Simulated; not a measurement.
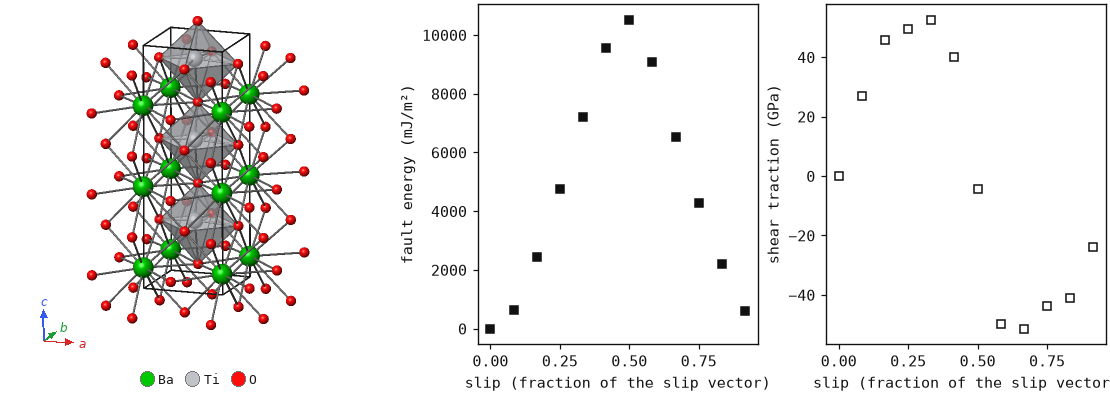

**Figure.** Fault energy and shear traction against slip for BaTiO₃, space group R3m (No. 160). The cell is drawn beside the plot.

The highest fault energy among the points, a lower bound to the barrier to rigid slip along this vector, is 10500 mJ/m² at slip 0.5; no local minimum, hence no metastable fault, shows among the points. The shear traction goes from 0 GPa at slip 0.0000 to −24 GPa at 0.9167, not monotonically, with a high of 53 GPa at 0.3333 and a low of −51 GPa at 0.6667. The spacing at cut is 1.86 Å.

Method: rigid slide of a crystal across a plane by tilting cell vector c, one fault a cell, unrelaxed, by plane-wave density functional theory with PAW datasets, free energies less that of the undisturbed cell; scalar-relativistic. Level: PBE, no spin polarisation.

- wave cutoff: 420 eV
- k mesh: 6×6×2
- occupations: Gaussian
- smearing width: 0.05 eV
- k shift: (0, 0, 0) (mesh steps)
- start: relaxed
- height of the cut: 0 (fraction of cell vector c)
- slip vector: (1, 1) (multiples of cell vectors a and b)

Starting cell:
```
CELL_PARAMETERS angstrom
2.86307 -1.65299 -2.35630
0.00000 3.30599 -2.35630
8.58921 4.95898 7.06890
ATOMIC_POSITIONS crystal
Ba 0.99505 0.99505 0.75215
Ba 0.99505 0.99505 0.08548
Ba 0.99505 0.99505 0.41882
Ti 0.48081 0.48081 0.92356
Ti 0.48081 0.48081 0.25690
Ti 0.48081 0.48081 0.59023
O 0.51161 0.02223 0.91330
O 0.51161 0.02223 0.24663
O 0.51161 0.02223 0.57996
O 0.02223 0.51161 0.91330
O 0.02223 0.51161 0.24663
O 0.02223 0.51161 0.57996
O 0.51161 0.51161 0.07642
O 0.51161 0.51161 0.40976
O 0.51161 0.51161 0.74309
```

Limits of the calculation: atoms far too close at some points of the scan.

Timing: 12 of the runs behind this (PBE single point; inputs of 15 atoms) took 18 to 34 s of wall time each (median 26 s), on 2 threads of Arm Neoverse V1. Launch command: `dft run input.yaml --threads 2 --pin off --max-ram 5120MiB --backend cpu --events-out ev --progress --plain --runs-dir out`. The hosts were shared with other jobs. The program was a development build.
